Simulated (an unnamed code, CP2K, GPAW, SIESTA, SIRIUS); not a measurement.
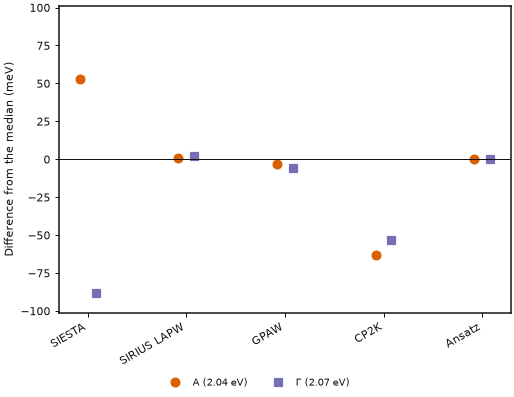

Direct gap at each named k point, for Se, space group P1, 3 atoms in the cell, atoms moved at random, drawn with an rms of 0.05 Å; a = 4.37 Å, b = 4.37 Å, c = 4.95 Å, α = 90.00°, β = 90.00°, γ = 120.00°. Five programs ran PBEsol (no spin polarisation, no spin-orbit coupling) on the same cell and 7×7×6 k mesh. The plot shows each result less the median of the plane-wave and all-electron runs, which the legend gives. In reduced coordinates of the cell that was run, A is (0, 0, 0.5). The smallest gap over all k points computed is less than these values: 0.86 eV in the unnamed code, from the valence top at (0.143, 0.429, −0.5) in reduced coordinates to the conduction bottom at A.

How well do the programs agree?

The plane-wave and all-electron programs (unnamed code, SIRIUS LAPW and GPAW) agree within 9 meV at these points; their potentials differ as well, also in the shells treated as valence. SIESTA departs by up to −88 meV (at Γ) and CP2K departs by up to −63 meV (at A).

| program | kind | valence electrons | A (eV) | Γ (eV) |
| --- | --- | --- | --- | --- |
| SIESTA | local basis | 48 | 2.096 | 1.983 |
| SIRIUS LAPW | all-electron | – | 2.044 | 2.073 |
| GPAW | plane waves | 18 | 2.040 | 2.065 |
| CP2K | local basis | 18 | 1.980 | 2.018 |
| unnamed code | plane waves | 48 | 2.043 | 2.071 |

Settings. PseudoDojo 0.4 standard (PBEsol files), Fermi-Dirac smearing of 0.05 eV (SIESTA 5.4.2). all-electron FP-LAPW, Fermi-Dirac smearing of 0.05 eV (SIRIUS 7.12.0). PAW data sets generated in the run's folder for this functional, 600 eV cutoff, Fermi-Dirac smearing of 0.05 eV (GPAW 26.7.0). POTENTIAL_UZH Se GTH-PBE-q6; TZVP-MOLOPT-PBE-GTH basis, Fermi-Dirac smearing of 0.05 eV (CP2K). Unnamed-code PAW, 420 eV cutoff, Fermi-Dirac smearing of 0.05 eV (unnamed code).

Spin-orbit coupling is left out, which matters for Se. LDA, GGA and most meta-GGA functionals understate gaps. SIESTA and CP2K: the basis of atomic orbitals isn't converged, which shifts gaps and empty levels. The unnamed code: the PAW data sets were made with another functional. CP2K: the potentials were made for another functional.

Wall time of the runs with 3 atoms in the input: PBEsol single point in the unnamed code, 23 s. They ran on one thread of various Arm Neoverse and Intel Xeon processors. The hosts were shared, so the times are rough. The unnamed code was a development build.
